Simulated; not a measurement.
```
Sn S Na
1.0
     0.00000    4.02226   -4.45657
     0.00000    4.02226    4.45657
    11.44744    0.00000    0.00000
Sn S Na
8 8 1
Direct
  0.93181 0.31784 0.59646
  0.42397 0.82573 0.61883
  0.05117 0.70423 0.40013
  0.54538 0.19837 0.40019
  0.91788 0.84040 0.85827
  0.40921 0.33175 0.85826
  0.16760 0.08204 0.13616
  0.56411 0.68539 0.14408
  0.10412 0.14551 0.35798
  0.61071 0.63877 0.36647
  0.87298 0.88124 0.63440
  0.36842 0.37674 0.63439
  0.13277 0.65584 0.16851
  0.59378 0.11671 0.16856
  0.85503 0.39458 0.81725
  0.37191 0.87778 0.84719
  0.87102 0.37846 0.03687
```

Method: DFT PBE, scalar-relativistic, plane waves, PAW.

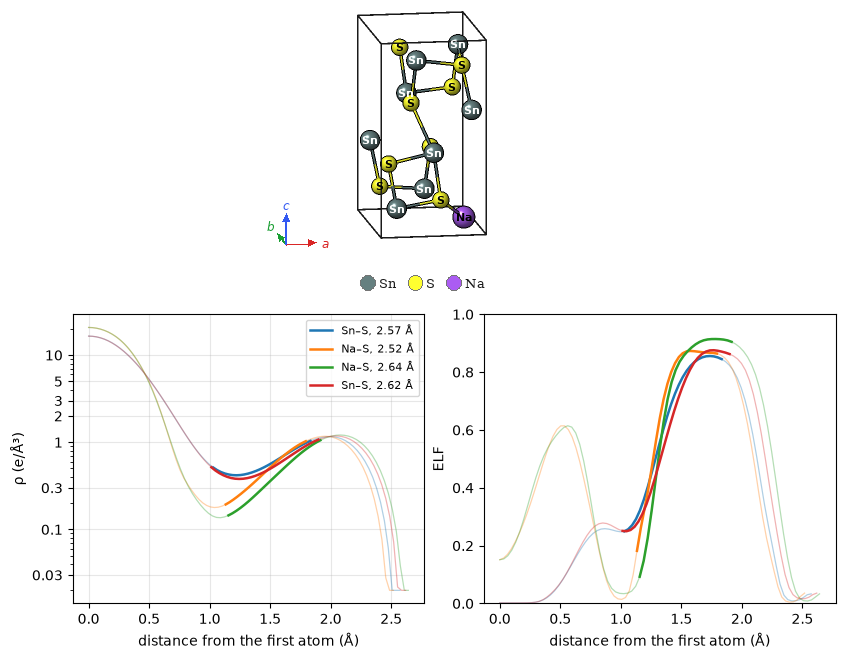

NaSn8S8 (cell charge +1, with a compensating background) (cell with a defect). Valence charge density (pseudo) and ELF along straight lines between neighbouring atoms. Thin, pale parts lie inside the atomic spheres. The structure is drawn too.

In a PAW calculation such maps are meaningful between the atoms, not at the nuclei.

Compare the contacts.

Answer. Sn–S (2.57 Å): ρ is about 0.43 e/Å³ halfway; the ELF peaks at about 0.85 in the valence shell of S, 0.8 Å from its nucleus, and is about 0.50 at the midpoint.
Na–S (2.52 Å): ρ is about 0.26 e/Å³ halfway; the ELF peaks at about 0.85 in the valence shell of S, 0.9 Å from its nucleus, and falls to about 0 next to Na: a largely ionic contact.
Na–S (2.64 Å): ρ at the midpoint is about 0.21 e/Å³; the ELF peaks at about 0.90 in the valence shell of S, 0.9 Å from its nucleus, and falls to about 0.05 next to Na; an ionic contact with no shared pair.
Sn–S (2.62 Å): the density is about 0.39 e/Å³ at the midpoint; the ELF peaks at about 0.90 in the valence shell of S, 0.9 Å from its nucleus, and is about 0.45 at the midpoint.

The PBE relaxation behind this (17 atoms in its input) needed 2.9 min (wall time) on 4 threads of Arm Neoverse V2, with a peak memory of 1.2 GiB. Launch command: `dft run input.yaml --threads 4 --pin off --max-ram 10240MiB --backend cpu --events-out ev --progress --plain --runs-dir out`. The host was shared, so the time is rough. The program was a development build.
